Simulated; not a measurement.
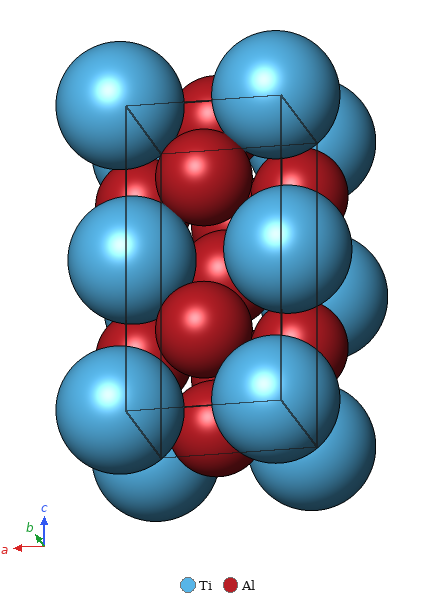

The figure gives a space-filling picture of the atoms, viewed from a general direction. The lines enclose the simulation cell; boundary atoms appear with their images.

Input for the calculation:
```yaml
crystal:
  lattice:
    - [3.95567125, 0.0, 0.0]
    - [0.0, 3.95567125, 0.0]
    - [0.0, 0.0, 7.9113425]
  atoms:
    - { symbol: Ti, position: [0.0312826013, 0.0312826013, 0.0] }
    - { symbol: Ti, position: [-0.0312826013, -0.0312826013, 0.5] }
    - { symbol: Al, position: [0.5271954172, 0.5271954172, 0.0] }
    - { symbol: Al, position: [0.4728045828, 0.4728045828, 0.5] }
    - { symbol: Al, position: [0.5, 0.0, 0.25] }
    - { symbol: Al, position: [0.5, 0.0, 0.75] }
    - { symbol: Al, position: [0.0, 0.5, 0.25] }
    - { symbol: Al, position: [0.0, 0.5, 0.75] }
basis:
  ecutwfc: 500
kpoints:
  mp_grid: { grid: [12, 12, 6] }
hamiltonian:
  xc: r2scan
scf:
  occupations: { method: gaussian, width: 0.15 }
output:
  forces: true
  stress: true
  eigenvalues: true
```
Run as:
```sh
dft run input.yaml --threads 2 --pin off --max-ram 5120MiB --backend cpu --events-out ev --progress --plain --runs-dir out
```

Results below were computed with an electronic-structure code, DFT r2SCAN, scalar-relativistic, plane waves, PAW; the settings were 500 eV cutoff, k-points on a 12×12×6 grid, Gaussian smearing of 0.15 eV, no spin polarisation.

**Classify it as metallic or gapped, with the value.**

No gap: in this calculation bands cross the Fermi level.

**How far is the cell from zero pressure?**

The computed pressure is 1.0 GPa (compressed: it would expand). The stress isn't hydrostatic: its largest component is 1.9 GPa in size.

The initial geometry was a structure listed in the Materials Project. The cell was then strained or its atoms displaced on purpose. The program was used for an electronic-structure calculation on it.

At this level of theory the run's own cell isn't at rest (forces up to 1.0 eV/Å), so its distances can differ from those at equilibrium, the more so the softer the solid.

The r2SCAN single point behind this (8 atoms in its input) took 32 s of wall time on 2 threads of Intel Xeon Platinum 8488C (Sapphire Rapids), with a peak memory of 1 GiB. The host was shared, so the time is rough. The program was a development build.
